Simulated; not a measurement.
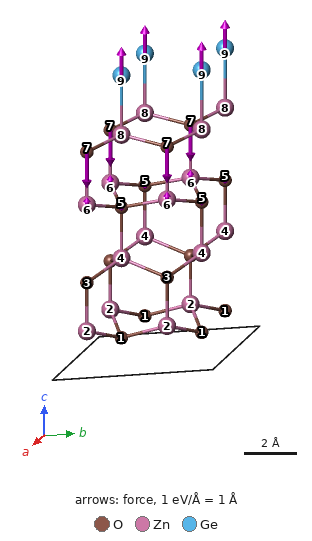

Starting geometry of a slab of composition Zn₄GeO₄ (cut from the P6_3mc phase) with the computed forces as purple arrows. A ball-and-stick model of the 2 × 2 repeat of the cell, outlined in the plane, without the vacuum, seen slightly off an axis.

Case: Ge put at a top Zn site. The slab is the (0 0 1) face of ZnO with Ge on it. 4 atoms are held fixed.

Method: DFT PBEsol, scalar-relativistic, plane waves, PAW. Settings: plane-wave cutoff 420 eV; k-point mesh 9 × 9 × 1; occupations gaussian; smearing width 0.05 eV; collinear spin; dipole correction; atoms relaxed in a fixed cell; force threshold 0.03 eV/Å; at most 70 steps.

Is this structure relaxed? If not, where do the atoms go?

It isn't relaxed: the largest force vector, on O7, is 1.50 eV/Å. The final displacements follow the starting forces only in part (cosine between the two patterns 0.74). Ge9 moves most: 0.40 Å along the normal (+c). Largest moves by element: Ge 0.40 Å, Zn 0.18 Å, O 0.09 Å. The cell stays as it was. Some distances before and after: Zn8–Ge9 2.420 → 2.640 Å, Zn6–O7 2.151 → 2.022 Å, O7–Zn8 1.895 → 1.961 Å, Zn4–O5 2.074 → 2.016 Å. Bond angles that change, for instance: O7–Zn8–Ge9 100.2° → 108.0°, Zn6–O7–Zn8 100.2° → 108.0°, Zn8–O7–Zn8 117.0° → 110.9°. Over 5 accepted moves (6 points after the start) the energy falls by 0.321 eV per cell of the calculation. The largest force component goes from 1.5 to 0.0076 eV/Å. The line search rejected the trial step at point 2 of the run, counted from 0. The program noted that the starting moments weren't kept.

Limits of the set-up: the periodic images lie only 3.2 Å apart, so the values are limited by the cell's size.

Run time: the PBEsol relaxation behind this (9 atoms in its input) took 4 min of wall time on 2 threads of Intel Xeon Platinum 8488C (Sapphire Rapids), with a peak memory of 0.73 GiB. Launch command: `dft run input.yaml --threads 2 --pin off --max-ram 5120MiB --backend cpu --events-out ev --progress --plain --runs-dir out`. The host was shared, and the program was a development build.
